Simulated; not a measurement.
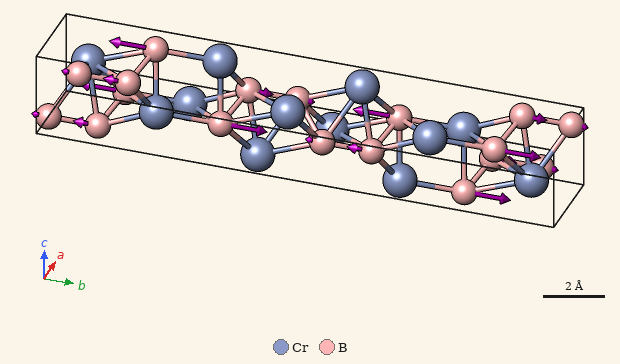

One vibrational mode of a crystal of Cr2B3 at the zone centre. The purple arrows are the displacements of the atoms (eigenvector over the root of the mass), of arbitrary overall length and sign. The picture is a ball-and-stick view of the conventional cell (2 times the calculation's cell), seen from a free direction. Lengths and directions refer to the drawn axes.

All numbers below come from an electronic-structure code, DFT PBE, scalar-relativistic, plane waves, PAW.

The input:
```yaml
crystal:
  lattice:
    - [1.471046239, -9.064566274, 0.0]
    - [1.471046239, 9.064566274, 0.0]
    - [0.0, 0.0, 2.9465992355]
  atoms:
    - { symbol: Cr, position: [0.2970755106, 0.7029244894, 0.25] }
    - { symbol: Cr, position: [0.7029244894, 0.2970755106, 0.75] }
    - { symbol: Cr, position: [0.5718657894, 0.4281342106, 0.25] }
    - { symbol: Cr, position: [0.4281342106, 0.5718657894, 0.75] }
    - { symbol: B, position: [0.9763398193, 0.0236601807, 0.25] }
    - { symbol: B, position: [0.0236601807, 0.9763398193, 0.75] }
    - { symbol: B, position: [0.1724361976, 0.8275638024, 0.25] }
    - { symbol: B, position: [0.8275638024, 0.1724361976, 0.75] }
    - { symbol: B, position: [0.8810859609, 0.1189140391, 0.25] }
    - { symbol: B, position: [0.1189140391, 0.8810859609, 0.75] }
basis:
  ecutwfc: 420
kpoints:
  mp_grid: { grid: [14, 14, 14] }
hamiltonian:
  xc: pbe
scf:
  occupations: { method: fermi_dirac, width: 0.15 }
output:
  eigenvalues: true
phonons:
  method: dfpt
  eigenvectors: true
```

Run as
```bash
dft run input.yaml --threads 4 --pin off --max-ram 8192MiB --backend cpu --events-out ev --progress --plain --runs-dir out
```

The frequencies depend somewhat on the k-mesh and the smearing.

Question: What mode is this, and where does it lie in the spectrum?

Answer: This is the A_g mode at 513 cm⁻¹, optical level 15 of 27, counted from below, Raman-active by symmetry. The Cr atoms hardly move; all motion is along b; atoms of one kind move against one another, with no net shift of their sublattice; the kinetic energy is shared as B 99 %, Cr 1 %.

The PBE phonon run behind this took 6.8 min (wall time) on 4 threads of AMD EPYC 9R45 (Zen 5), with a peak memory of 5.6 GiB. The host was shared, so the time is rough. The program was a development build.
